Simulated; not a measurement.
GaIr

Input

```
crystal:
  lattice:
    - [3.004, 0.0, 0.03755]
    - [0.0, 3.004, 0.0]
    - [0.03755, 0.0, 3.004]
  atoms:
    - { symbol: Ga, position: [0.0, 0.0, 0.0] }
    - { symbol: Ir, position: [0.5, 0.5, 0.5] }
basis:
  ecutwfc: 500
kpoints:
  mp_grid: { grid: [16, 16, 16] }
hamiltonian:
  xc: r2scan
scf:
  occupations: { method: gaussian, width: 0.15 }
output:
  forces: true
  stress: true
  eigenvalues: true
  write_density: true
  write_potential: true
  elf: true
  volumetric_format: npy
```

Launched as:

```sh
dft run input.yaml --threads 1 --pin off --max-ram 2560MiB --backend cpu --events-out ev --progress --plain --runs-dir out
```

Below, planes, directions and counts refer to the conventional cell (a = 4.20 Å, b = 4.30 Å, c = 3.00 Å, α = 90.00°, β = 90.00°, γ = 90.00°).

Space group Cmmm; changed on purpose from its base cell (strain +0.0250 x Voigt [0, 0, 0, 0, 1, 0], atoms carried along); computed pressure about 6 GPa in this cell; computed without spin polarisation.

Method: DFT r2SCAN, scalar-relativistic, plane waves, PAW.

Question: What can the converged valence pseudo-density and electron localisation function tell about the bonding?

Answer: Ga–Ir (2.62 Å): ρ at the midpoint is about 0.4 e/Å³; the ELF is about 0.35 at the midpoint.

Question: Metal or insulator at this level of theory?

Answer: It has no gap at the Fermi level in this calculation.

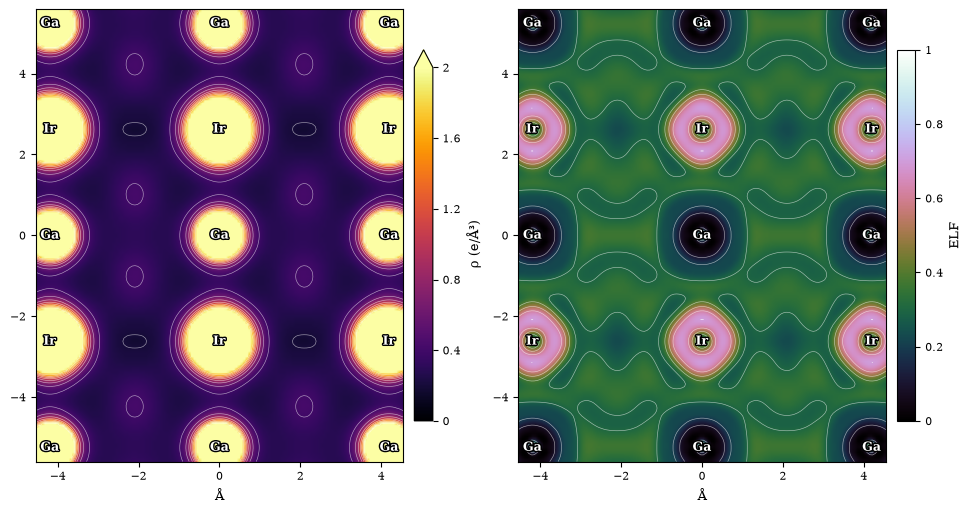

Computed valence pseudo-density and electron localisation function on the (011) plane of the conventional cell, in this order. 

In a PAW calculation such maps are meaningful between the atoms, not at the nuclei.

The r2SCAN single point behind this (2 atoms in its input) needed 47 s of wall time on one thread of Arm Neoverse V2, with a peak memory of 0.64 GiB. The host was shared, so the time is rough. The program was a development build.
